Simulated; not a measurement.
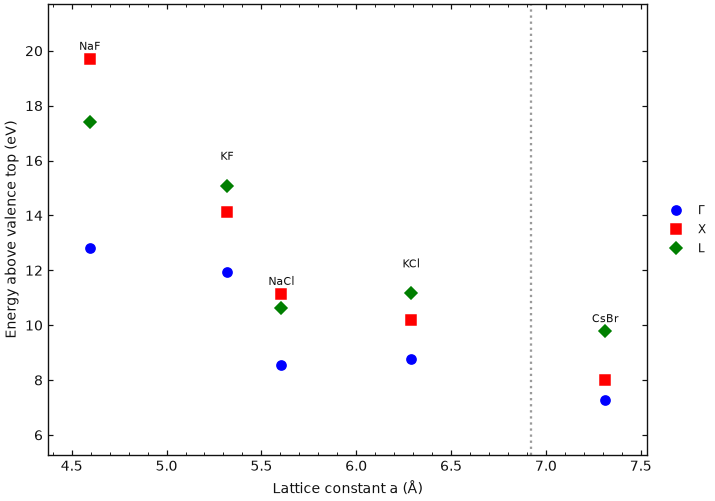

Lowest conduction level at each named k point, counted from the valence-band top at Γ, for six rocksalt crystals against the lattice constant, each in a cell relaxed with r2SCAN. All by the program with dielectric-dependent PBE0, without spin-orbit coupling, no moments; potentials: built-in PAW set.

| compound | a (Å) | k mesh | Γ (eV) | X (eV) | L (eV) |
| --- | --- | --- | --- | --- | --- |
| NaF | 4.594 | 6×6×6 | 12.83 | 19.70 | 17.42 |
| KF | 5.318 | 6×6×6 | 11.92 | 14.12 | 15.08 |
| NaCl | 5.605 | 6×6×6 | 8.54 | 11.13 | 10.63 |
| KCl | 6.290 | 6×6×6 | 8.75 | 10.19 | 11.16 |
| CsBr | 7.314 | 4×4×4 | 7.26 | 8.01 | 9.78 |

### RbBr (a = 6.922 Å, dotted line) is left out. Estimate its value at Γ.

A straight line through the other values at Γ gives 7.59 eV. The run gives 7.30 eV at Γ, 8.64 eV at X and 9.74 eV at L, so the line misses by 0.29 eV: a straight line in the lattice constant doesn't capture this level.

### With the valence top at Γ, which of these have their lowest conduction level there too?

NaF, KF, NaCl, KCl, RbBr and CsBr (direct among these points).

The PAW data sets were made with another functional. Spin-orbit coupling is left out, which matters for Cs and Br. NaF, KF, NaCl, RbBr and CsBr: the k mesh is thin for exact exchange. The usual form of CsBr is CsCl-type.

Cost: 6 timed runs behind this (inputs of 2 atoms) took 27 to 79 s of wall time each (median 42 s), on 2 threads of Arm Neoverse N1 (where recorded). Launch command: `dft run input.yaml --threads 2 --pin off --max-ram 2211MiB --backend cpu --events-out ev --progress --plain --runs-dir out`. Some hosts were shared, so the times are rough. The program was a development build.
